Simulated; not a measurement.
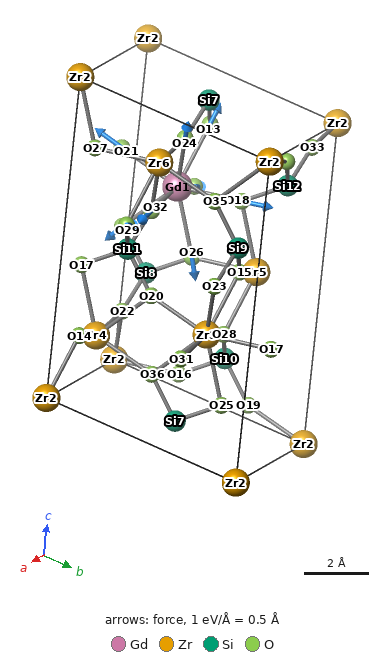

Starting geometry of a defect cell of composition GdZr$_{5}$Si$_{6}$O$_{24}$ with the computed forces as blue arrows. Style: ball-and-stick. Shown: the cell of the calculation, slightly off an axis.

Theory: DFT PBE, scalar-relativistic, plane waves, PAW. Settings: plane-wave cutoff 420 eV; k-point mesh 2 × 2 × 2; occupations gaussian; smearing width 0.02 eV; collinear spin; atoms relaxed in a fixed cell; force threshold 0.03 eV/Å; at most 40 steps.

> What follows when this structure is relaxed?

It isn't relaxed: the largest force vector, on O atoms, is 2.14 eV/Å. The final displacements follow the starting forces only in part (cosine between the two patterns 0.79). After 5 geometry steps the energy has fallen by 0.580 eV per cell of the calculation. Largest force component: 2.1 eV/Å at the start, 0.01 eV/Å at the end. The largest moves, 0.12 Å, are those of O atoms. By element the largest moves are O 0.12 Å, Si 0.05 Å, Zr 0.02 Å. Gd stays in place. The cell stays as it was. Near-neighbour distances that change, for instance: Gd–O 2.283 → 2.402 Å, Gd–O 2.153 → 2.206 Å, Gd–Si 3.012 → 3.057 Å, O–Zr 2.153 → 2.130 Å. Among the angles between lasting bonds that change: O–Si–O 97.0° → 102.6°, Zr–O–Si 149.7° → 155.2°, O–Si–O 97.0° → 92.4°. Cost: 53 s on 8 threads of Arm Neoverse V1, with other jobs on the host, peak memory 2.3 GiB.

Limits of the set-up: the k-point mesh is coarse for a cell with partly filled bands; the periodic images lie only 6.7 Å apart, so the values are limited by the cell's size.
